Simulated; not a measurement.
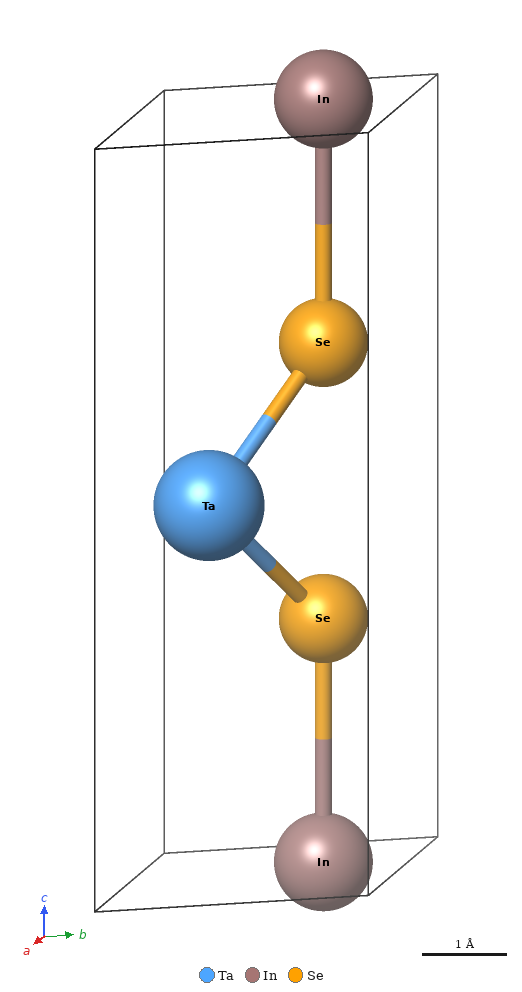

View slightly off an axis, drawn as a ball-and-stick model. Atoms at the boundary of the conventional unit cell (the box) are drawn once for each face, edge or corner they touch. Cell: a = 3.39 Å, b = 3.39 Å, c = 9.30 Å, α = 90.00°, β = 90.00°, γ = 120.00°.

Origin of the cell: a structure listed in the Materials Project. Earlier steps of the study may have refined or changed the cell and positions. The program was used for an electronic-structure calculation on it.

> In words:

Chemical formula TaInSe₂. It is primitive hexagonal, space group P-6m2 (No. 187). One cell contains 1 Ta, 1 In, 2 Se, 4 atoms in all. The Ta atoms are each bonded to six Se in a trigonal prismatic arrangement at about 2.6 Å. Each In atom has two Se in a linear arrangement at about 3.0 Å around it. Every Se atom has three Ta and one In (about 2.6 Å to Ta, 3.0 Å to In) as neighbours. Some metal-metal contacts may not be counted. The bonds build a three-dimensional framework.

Calculation details: unnamed code, DFT r2SCAN, scalar-relativistic, plane waves, PAW; wavefunction cutoff 500 eV, the zone sampled with 15×15×6 points, Gaussian smearing of 0.1 eV, no spin polarisation.

> What does the calculation say: metal or gapped?

No gap: in this calculation bands cross the Fermi level.

> What does a Bader analysis give?

Ta +1.50 e; In +0.31 e; Se -0.91 e.

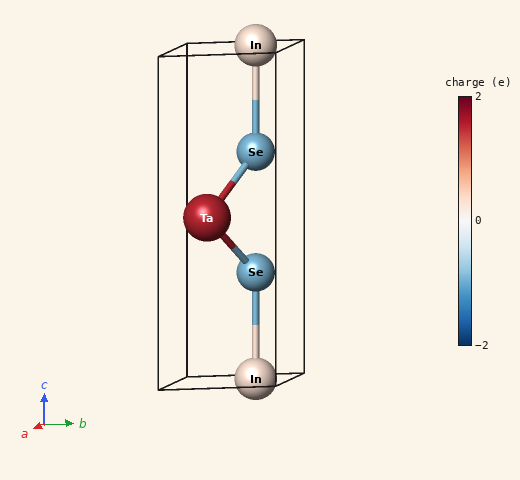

The atoms coloured by those charges. The run's cell of 4 atoms is drawn.

> Does the calculation find this structure at rest?

No. The largest force is 0.16 eV/Å, on Se. The pressure is 1.2 GPa, so the cell would expand.

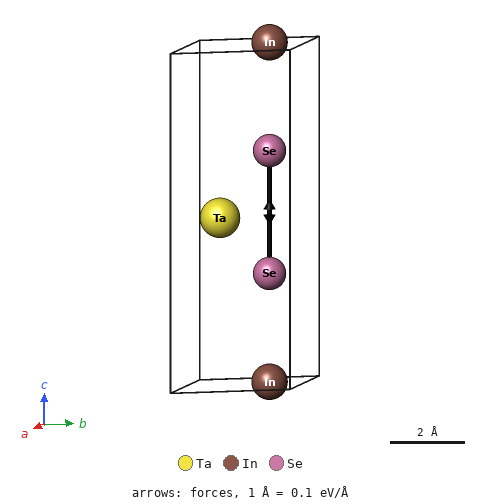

The forces as arrows. The run's cell of 4 atoms is drawn.

The r2SCAN single point behind this (4 atoms in its input) needed 4.2 min of wall time on one thread of Arm Neoverse V2. Command: `dft run input.yaml --threads 1 --pin off --max-ram 2560MiB --backend cpu --events-out ev --progress --plain --runs-dir out`. The host was shared with other jobs. The program was a development build.
